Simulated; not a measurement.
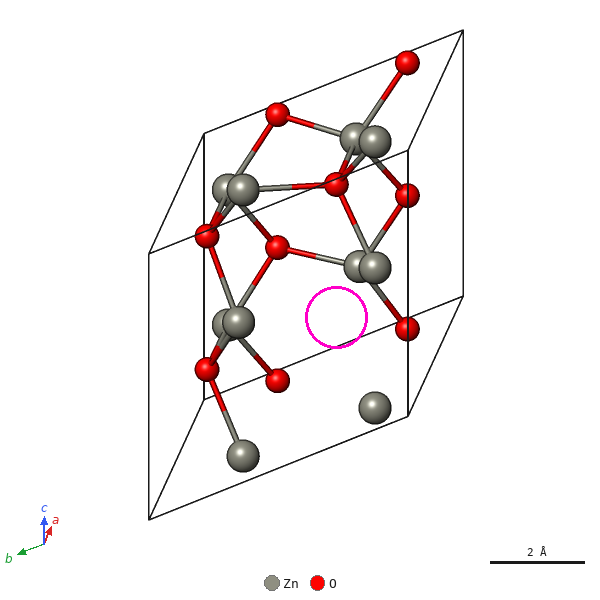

A ball-and-stick rendering, viewed from a general direction. One supercell is framed, with atoms on its boundary repeated. The host is ZnO, in a cell of 16 sites, and the cell carries a charge of +1. A ring marks the defect's site.

**What kind of defect was put in?**

An oxygen vacancy. Around the empty site lie four Zn at about 2.1 to 2.2 Å.

All computed values are from the program, DFT PBE, scalar-relativistic, plane waves, PAW. Settings: plane waves to 420 eV, 3×3×3 k-mesh, Gaussian smearing of 0.01 eV, collinear spins.

**Is the defect magnetic?**

Yes, a net moment of 0.3 μB per cell in this solution, though bands are partly filled on the k-mesh, so it needn't be a moment of the defect.

The atoms were relaxed in the host's cell with the program, DFT PBE, scalar-relativistic, plane waves, PAW.

The PBE relaxation behind this (15 atoms in its input) took 19 s (wall time) on 4 threads of Arm Neoverse V2, with a peak memory of 0.72 GiB. The machine was shared, so the time is rough. The program was a development build.
